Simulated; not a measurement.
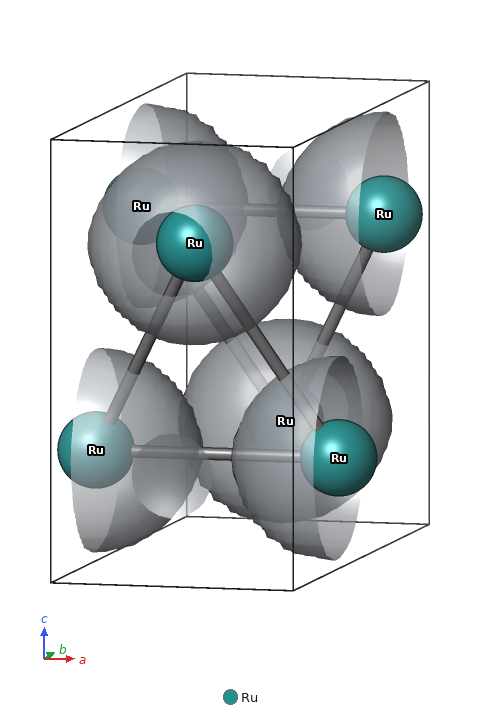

Figure. Ru. Isosurface of the valence electron density at 0.8 e/Å³ (grey), seen slightly off an axis. Sticks mark near contacts.

Space group Cmcm; changed on purpose from its base cell (strain -0.1125 x Voigt [1, -1, 0, 0, 0, 0], atoms carried along); not relaxed (largest force 0.5 eV/Å); computed pressure about 12 GPa in this cell; computed without spin polarisation.

Method: DFT PBEsol, scalar-relativistic, plane waves, PAW.

The density is the valence pseudo-density of a PAW calculation; it isn't the true density close to the nuclei.

Input file:

```
crystal:
  lattice:
    - [2.4013969091, 0.0, 0.0]
    - [-1.2006984546, 2.6069111941, 0.0]
    - [0.0, 0.0, 4.2819]
  atoms:
    - { symbol: Ru, position: [0.3333333333, 0.6666666667, 0.25] }
    - { symbol: Ru, position: [0.6666666667, 0.3333333333, 0.75] }
basis:
  ecutwfc: 420
kpoints:
  mp_grid: { grid: [24, 24, 12] }
hamiltonian:
  xc: pbesol
scf:
  occupations: { method: gaussian, width: 0.15 }
output:
  forces: true
  stress: true
  eigenvalues: true
  write_density: true
  write_potential: true
  elf: true
  volumetric_format: npy
```

Run with:

```sh
dft run input.yaml --threads 1 --pin off --max-ram 2560MiB --backend cpu --events-out ev --progress --plain --runs-dir out
```

Below, planes, directions and counts refer to the conventional cell (a = 2.40 Å, b = 5.21 Å, c = 4.28 Å, α = 90.00°, β = 90.00°, γ = 90.00°).

### Which contacts does the surface bridge?

At this value the density breaks into separate islands; it holds about 75 % of the electrons treated as valence (semicore included). It bridges none of the near contacts. It is pinched off along the sampled Ru–Ru (2.40 Å) and Ru–Ru (2.60 Å) contacts. On the grid the lowest density along these lines, outside the cores, is 0.65 e/Å³ (Ru–Ru, 2.40 Å) and 0.47 e/Å³ (Ru–Ru, 2.60 Å).

### Does the calculation give a band gap?

It has no gap at the Fermi level at this level of theory.

Cost: the PBEsol single point behind this (2 atoms in its input) needed 78 s on one thread of Intel Xeon at 2.5 GHz (Skylake/Cascade Lake), with a peak memory of 0.71 GiB. The host was shared, and the program was a development build.
